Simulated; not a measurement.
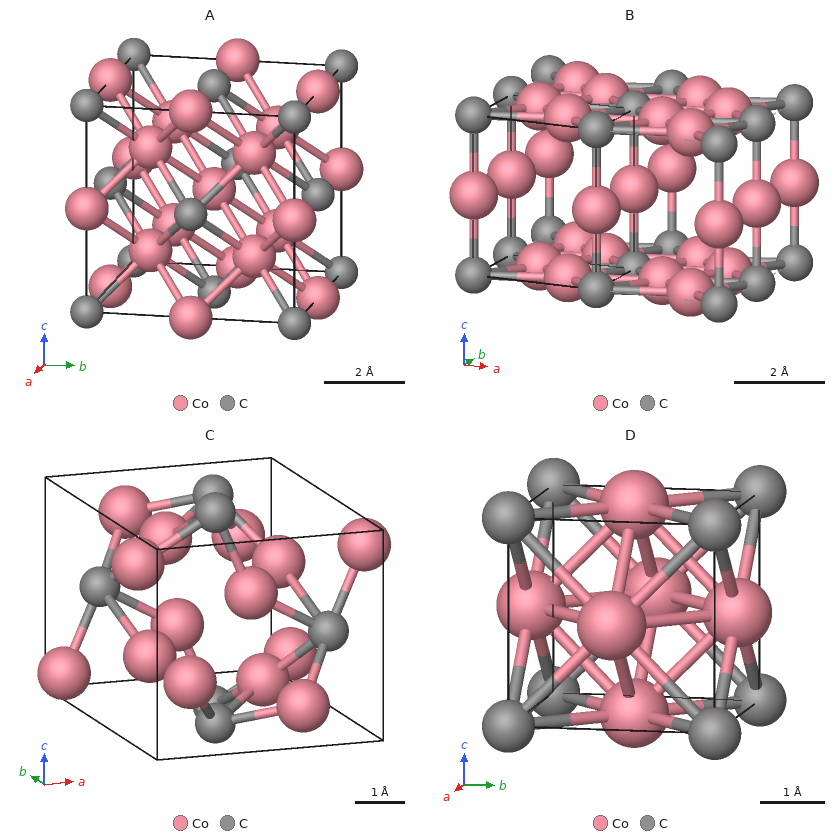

Four structures of Co3C, each relaxed to rest (conventional cells in solid outline, small ones repeated, each panel with its own scale). Method: DFT PBE, scalar-relativistic, plane waves, PAW, with collinear spins.

**What are the structures shown?**

A: D0₃ (BiF₃ or Fe₃Al type), Fm-3m; B: 4 atoms a cell on a primitive hexagonal lattice, P6/mmm; C: 16 atoms a cell on a primitive orthorhombic lattice, Pnma; D: Cu₃Au (L1₂) type, Pm-3m.

**Rank them by energy, lowest first.**

C, then B (+560 meV/atom), A (+802 meV/atom) and D (+814 meV/atom), energies at zero smearing.

**Collect the results in a table.**

| panel | structure | E − E(lowest) (meV/atom) | volume (Å³/atom) | gap (eV) |
| --- | --- | --- | --- | --- |
| C | Pnma | 0 | 9.1 | metal |
| B | P6/mmm | 560 | 11.1 | metal |
| A | Fm-3m | 802 | 9.5 | metal |
| D | Pm-3m | 814 | 9.2 | metal |

Some of these may be structure types tried for this composition rather than known phases, and the most stable form need not be among them. Gaps are taken on the k-mesh, the band path or extra points of each run.

Time and hardware: 4 timed runs behind this (PBE cell relaxation; inputs of 4 to 16 atoms) took 2.4 to 13 min of wall time each, on 1 to 4 threads of Arm Neoverse V1 or Intel Xeon Platinum 8259CL (Skylake/Cascade Lake). The hosts were shared, and the program was a development build.
